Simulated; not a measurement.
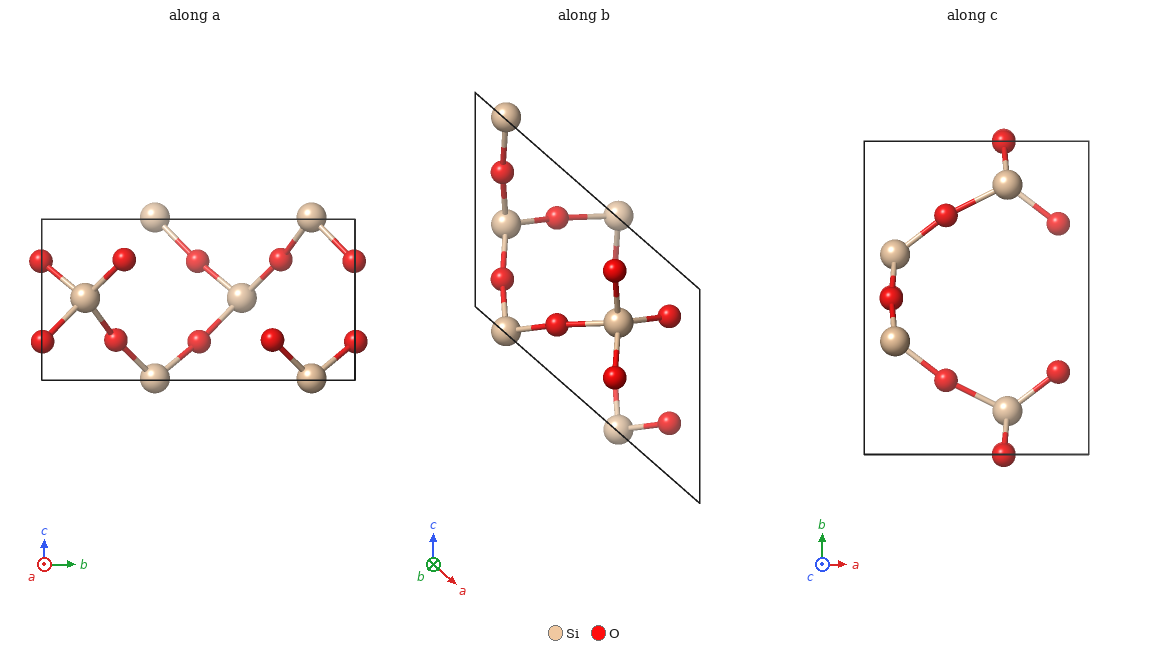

Ball-and-stick representation of a periodic structure, projected along the a axis, along the b axis and along the c axis. The conventional unit cell is outlined; an atom on or near a face, edge or corner is repeated at each equivalent position.

Lattice: a = 6.72 Å, b = 7.04 Å, c = 4.81 Å, α = 90.00°, β = 131.23°, γ = 90.00°.

**Count the atoms and give the formula.**

SiO2. The cell holds 4 Si, 8 O, counting shared atoms by their share.

**What lattice type does the structure have?**

Base-centred monoclinic.

**What lies around O?**

Each O has two Si at about 1.4 to 1.6 Å.

**What lies around Si?**

Four O in a distorted tetrahedral arrangement at about 1.4 to 1.6 Å.

The model was built from a structure as deposited in the Crystallography Open Database. The cell was then strained or its atoms displaced on purpose. It was run through an electronic-structure code as a DFT input.

At this level of theory the cell isn't at rest (compressed, at 40 GPa and force components up to 5.2 eV/Å), so its distances can differ from those at equilibrium, the more so the softer the solid.

The PBE single point behind this (6 atoms in its input) took 5.3 s on one thread (processor not recorded). Launch command: `dft run input.yaml --threads 1 --pin off --max-ram 1331MiB --backend cpu --events-out ev --progress --plain --runs-dir out`. The program was a development build.
